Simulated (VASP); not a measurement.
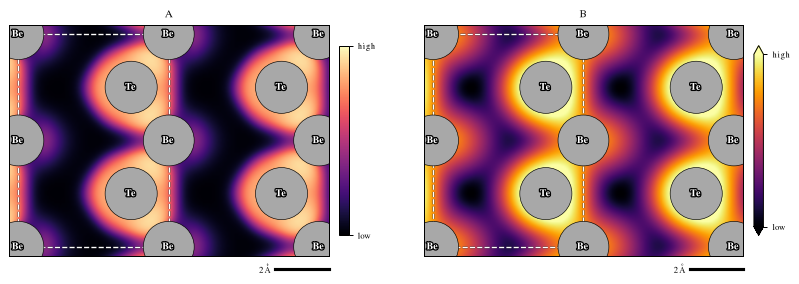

BeTe: 2 fields on the (101) plane of the conventional cell, with unlabelled colour scales. Grey discs cover the atomic cores.

Space group F-43m.

These are results of Kohn-Sham DFT of a periodic cell, PBEsol, VASP PAW PBE potentials, recommended (VASP), not measurements.

```cif
data_structure
_symmetry_space_group_name_H-M 'P 1'
_symmetry_Int_Tables_number 1
_cell_length_a 5.6057
_cell_length_b 5.6057
_cell_length_c 5.6057
_cell_angle_alpha 90.000
_cell_angle_beta 90.000
_cell_angle_gamma 90.000
_cell_volume 176.16
loop_
_atom_site_label
_atom_site_type_symbol
_atom_site_fract_x
_atom_site_fract_y
_atom_site_fract_z
_atom_site_occupancy
Be1 Be 0.50000 0.50000 0.00000 1
Be2 Be 0.00000 0.50000 0.50000 1
Be3 Be 0.00000 0.00000 0.00000 1
Be4 Be 0.50000 0.00000 0.50000 1
Te1 Te 0.75000 0.75000 0.25000 1
Te2 Te 0.25000 0.75000 0.75000 1
Te3 Te 0.25000 0.25000 0.25000 1
Te4 Te 0.75000 0.25000 0.75000 1
```

> Match the panels to the quantities (electron localisation function and valence pseudo-density).

Panel A: electron localisation function. Panel B: valence pseudo-density. From the grid: Be–Te (2.43 Å): ρ is about 0.48 e/Å³ halfway; the ELF peaks at about 0.95 between the atoms, as expected for localised, covalent bonding.

Timing: the PBEsol single point behind this (2 atoms in its input) needed 20 s of wall time on one MPI rank of Intel Xeon Platinum 8488C (Sapphire Rapids). The command was `mpirun -np 1 vasp_std > vasp.out`. The host was shared, so the time is rough.
